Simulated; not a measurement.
# Calculations on Al₂O₃

## 1. Scan

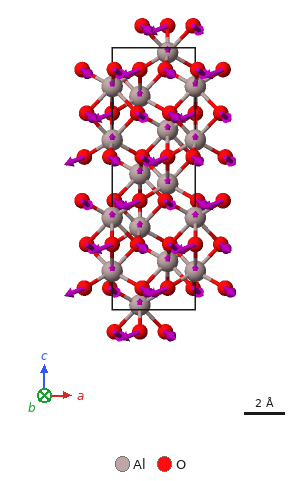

Energy scan for crystalline Al2O3 (R-3c), in which a normal mode at the zone centre is frozen in with the cell fixed, the amplitude being the largest displacement of an atom. The picture shows the reference cell. The purple arrows give the direction of positive displacement. Style: ball-and-stick. Shown: the conventional cell (3 times the calculation's cell), repeated 1 × 1 × 1 with one cell outlined, along the b axis. Lengths and directions refer to the drawn axes.

The calculation used DFT PBE, scalar-relativistic, plane waves, PAW. Settings: plane-wave cutoff 420 eV; k-point mesh 6 × 6 × 6; occupations gaussian; smearing width 0.05 eV; no spin polarisation. Energies (free energies at the smearing named) are counted from the relaxed crystal.

Input file:
```yaml
crystal:
  lattice:
    - [2.4043544195, 1.3881546713, 4.3744828561]
    - [-2.4043544195, 1.3881546713, 4.3744828561]
    - [0.0, -2.7763093427, 4.3744828561]
  atoms:
    - { symbol: Al, position: [0.8521479321, 0.8521479321, 0.8521479321] }
    - { symbol: Al, position: [0.6478520679, 0.6478520679, 0.6478520679] }
    - { symbol: Al, position: [0.1478520679, 0.1478520679, 0.1478520679] }
    - { symbol: Al, position: [0.3521479321, 0.3521479321, 0.3521479321] }
    - { symbol: O, position: [0.0561765924, 0.4438234076, 0.75] }
    - { symbol: O, position: [0.75, 0.0561765924, 0.4438234076] }
    - { symbol: O, position: [0.4438234076, 0.75, 0.0561765924] }
    - { symbol: O, position: [0.9438234076, 0.5561765924, 0.25] }
    - { symbol: O, position: [0.25, 0.9438234076, 0.5561765924] }
    - { symbol: O, position: [0.5561765924, 0.25, 0.9438234076] }
basis:
  ecutwfc: 420
kpoints:
  mp_grid: { grid: [6, 6, 6] }
hamiltonian:
  xc: pbe
scf:
  occupations: { method: gaussian, width: 0.05 }
output:
  forces: true
  stress: true
  eigenvalues: true
```

Run as
```bash
dft run input.yaml --threads 2 --pin off --max-ram 5120MiB --backend cpu --events-out ev --progress --plain --runs-dir out
```

Give the energy at each point (the amplitude: −0.3000, −0.2250, −0.1500, −0.0750, 0.0000, 0.0375, 0.0750, 0.1125, 0.1500, 0.1875, 0.2250, 0.2625, 0.3000 Å).

```csv
largest displacement (Å),E − E(ref) (eV/cell)
−0.3000,6.17
−0.2250,3.26
−0.1500,1.39
−0.0750,0.34
0.0000,0.00
0.0375,0.08
0.0750,0.34
0.1125,0.77
0.1500,1.39
0.1875,2.21
0.2250,3.26
0.2625,4.57
0.3000,6.17
```

Points that are alike by symmetry were computed once.

The harmonic wavenumber of the mode is 549 cm⁻¹, a stable vibration. Of the computed points the lowest is at the amplitude 0.00 Å, 0.00 eV/cell. The end points stand at 6.17 eV/cell (−0.30 Å) and 6.17 eV/cell (0.30 Å). The well is symmetric. At the highest point the shortest interatomic distance is 1.58 Å, against 1.87 Å in the reference. The distortion takes the space group from R-3c to R3c.

As a plot (hollow markers are points alike by symmetry):

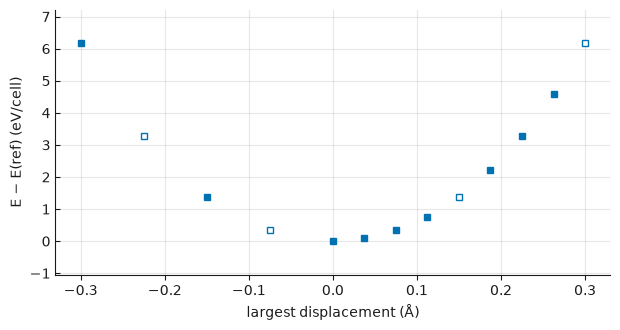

## 2. Scan

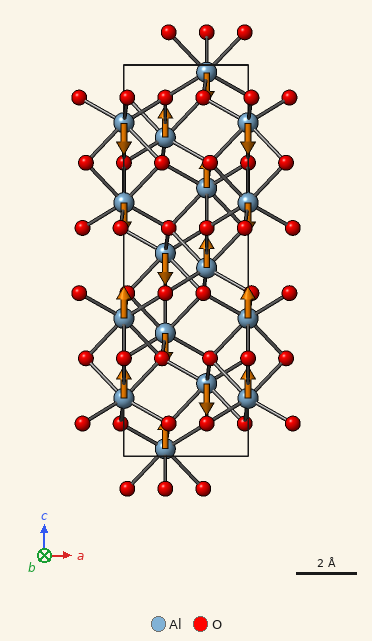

Energy scan for solid Al2O3 (R-3c), in which a normal mode at the zone centre is frozen in with the cell fixed, the amplitude being the largest displacement of an atom. The picture shows the reference cell. The orange arrows give the direction of positive displacement. A ball-and-stick model of the conventional cell (3 times the calculation's cell), repeated 1 × 1 × 1 with one cell outlined, seen along the b axis. Lengths and directions refer to the drawn axes.

Theory: DFT PBE, scalar-relativistic, plane waves, PAW. Settings: plane-wave cutoff 420 eV; k-point mesh 6 × 6 × 6; occupations gaussian; smearing width 0.05 eV; no spin polarisation. Energies (free energies at the smearing named) are counted from the relaxed crystal.

Input

The input is the one shown above.

> What energies does the calculation give (the amplitude: −0.120, −0.090, −0.060, −0.030, 0.000, 0.015, 0.030, 0.045, 0.060, 0.075, 0.090, 0.105, 0.120 Å)?

| largest displacement (Å) | energy change (meV/cell) |
| --- | --- |
| −0.120 | 238.0 |
| −0.090 | 133.6 |
| −0.060 | 59.3 |
| −0.030 | 14.8 |
| 0.000 | 0.0 |
| 0.015 | 3.7 |
| 0.030 | 14.8 |
| 0.045 | 33.3 |
| 0.060 | 59.3 |
| 0.075 | 92.7 |
| 0.090 | 133.6 |
| 0.105 | 182.0 |
| 0.120 | 238.0 |

Points that are alike by symmetry were computed once.

The harmonic wavenumber of the mode is 285 cm⁻¹, a stable vibration. Of the computed points the lowest is at the amplitude 0.00 Å, 0.0 meV/cell. The end points stand at 238.0 meV/cell (−0.12 Å) and 238.0 meV/cell (0.12 Å). The well is symmetric. At the highest point the shortest interatomic distance is 1.84 Å, against 1.87 Å in the reference. The distortion takes the space group from R-3c to R-3.

## 3. Softest mode

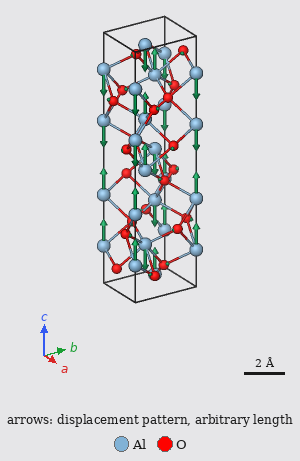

The lowest optical mode of crystalline Al$_{2}$O$_{3}$, space group R-3c (No. 167), at the zone centre. Displacements are drawn as green arrows; their common scale and sign are arbitrary. Style: ball-and-stick. Shown: the conventional cell (3 times the calculation's cell), slightly off an axis. Lengths and directions refer to the drawn axes.

Level of theory: DFT PBE, scalar-relativistic, plane waves, PAW. Settings: plane-wave cutoff 420 eV; k-point mesh 6 × 6 × 6; occupations gaussian; smearing width 0.05 eV; no spin polarisation.

Frequencies are those without the non-analytic (LO–TO) term.

Question: Is this crystal at a minimum with respect to the drawn distortion?

Answer: Yes: this softest mode has a real frequency, and so have all others here. That speaks for this wave vector alone: the rest of the zone isn't judged here. This is the A₂g mode at 285 cm⁻¹, the lowest optical level, silent by symmetry (neither infrared- nor Raman-active). Atoms of one kind move against one another, with no net shift of any sublattice; the kinetic energy is shared as Al 98 %, O 2 %.

Wall-clock times, where recorded: PBE single point (17 runs, 10 atoms), 2.5 to 6.8 s each; PBE phonon run, 64 s. They ran on 2 threads of Arm Neoverse V1 or Arm Neoverse V2. The times give a sense of scale, and aren't a controlled comparison. The hosts were shared with other jobs. The program was a development build.
